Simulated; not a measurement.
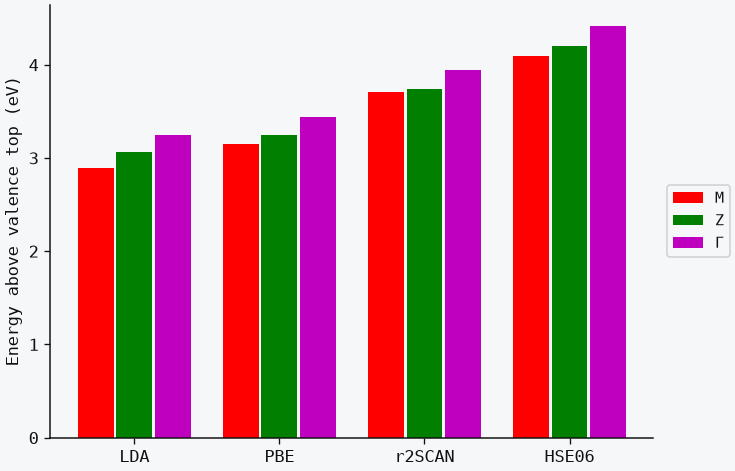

Lowest conduction level at each named k point, counted from the valence-band top at Z, by several methods on one cell of SrHI, space group P4/nmm, 6 atoms in the cell, relaxed with r2SCAN+rVV10; a = 4.303 Å, c = 8.375 Å (tetragonal axes). All runs are without spin-orbit coupling and carry no moments.

```csv
method,program,M (eV),Z (eV),Γ (eV)
LDA,unnamed code,2.89,3.06,3.25
PBE,unnamed code,3.15,3.25,3.44
r2SCAN,unnamed code,3.71,3.74,3.94
HSE06,unnamed code,4.09,4.20,4.42
```

What does PBE0 give? It was run as: PBE0, built-in PAW set, 4×4×2 k mesh, 420 eV cutoff, fixed occupations.

Answer. PBE0 keeps the long-range exact exchange that HSE06 screens off, so it lies above HSE06, here by 0.70 eV at M. PBE0 gives 4.79 eV at M, 4.90 eV at Z and 5.13 eV at Γ, which is +1.64 eV from PBE at M.

Does PBE0 shift these levels rigidly from PBE?

Answer. The shifts are +1.64 eV at M, +1.65 eV at Z and +1.69 eV at Γ, and at points that aren't plotted +1.72 eV (X), +1.77 eV (R) and +1.72 eV (A): over the named points that both runs hold, a spread of 0.13 eV on a mean of 1.70 eV, so one shift describes them well.

How do the methods rank at M?

Answer. From low to high: LDA 2.89, PBE 3.15, r2SCAN 3.71, HSE06 4.09, PBE0 4.79 eV.

Settings. LDA: built-in PAW set, 6×6×4 k mesh, 420 eV cutoff, fixed occupations. PBE: built-in PAW set, 6×6×4 k mesh, 420 eV cutoff, Fermi-Dirac smearing of 0.02 eV. r2SCAN: built-in PAW set, 6×6×4 k mesh, 500 eV cutoff, fixed occupations. HSE06: built-in PAW set, 4×4×2 k mesh, 420 eV cutoff, fixed occupations.

These are five of the 6 methods that were run on this cell. Spin-orbit coupling is left out, which matters for I. LDA, r2SCAN, HSE06 and PBE0: the PAW data sets were made with another functional. LDA, GGA and most meta-GGA functionals understate gaps.

Wall time of the runs with 6 atoms in the input: LDA single point, 3.7 s on 2 threads; PBE band structure, 6.6 s on 2 threads; r2SCAN single point, 7.2 s on 2 threads; PBE0 single point, 34 s on one NVIDIA H100 GPU, with 2 threads; HSE06 single point, 48 s on one NVIDIA H100 GPU, with 2 threads. They ran on 2 threads of AMD EPYC 7R13 (Zen 3), plus one NVIDIA H100 GPU for 2 of the runs. Each time covers all that its run computed. The hosts were shared, and the program was a development build.
